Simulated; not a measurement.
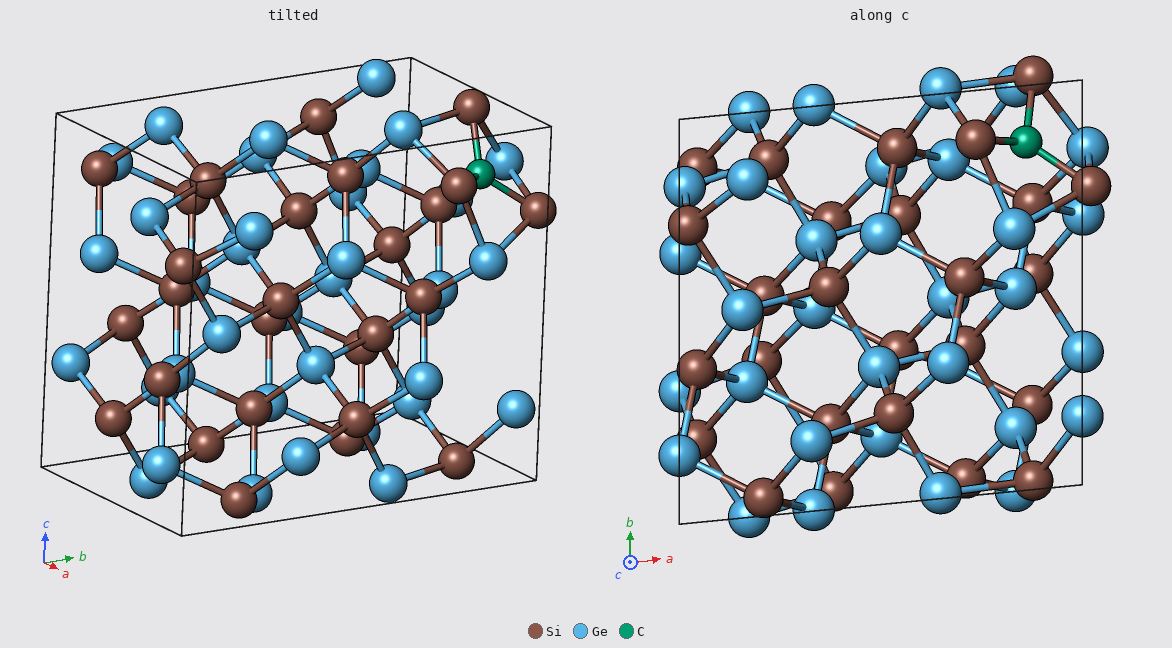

An orthographic ball-and-stick view of the structure, slightly off an axis and along the c axis. The wireframe shows the simulation cell. Cell: a = 10.226 Å, b = 10.226 Å, c = 10.226 Å, α = 83.80°, β = 83.80°, γ = 83.80°.

- The solid is Si$_{24}$Ge$_{24}$C.
- The structure has R3 (No. 146) symmetry and a rhombohedral (trigonal R) lattice.
- The cell has 49 atoms, namely 24 Si, 24 Ge, 1 C.
- Each Ge atom is coordinated by four Si in a distorted tetrahedral arrangement at about 2.4 to 2.6 Å. Each C atom is coordinated by three Si at about 2.0 Å.
- Within bonding distance, the neighbour counts come to Si 4 to 5 (mean 4.1).
- The bonds build a three-dimensional framework.

It derives from a structure listed in the Materials Project, repeated into a supercell with a point defect put in. The atoms were relaxed in a fixed cell with DFT PBE, scalar-relativistic, plane waves, PAW.

Run time: a run of the PBE relaxation behind this (49 atoms in its input) took 10 min of wall time on 4 threads of Arm Neoverse V1, with a peak memory of 2.8 GiB. The host was shared with other jobs. The program was a development build.
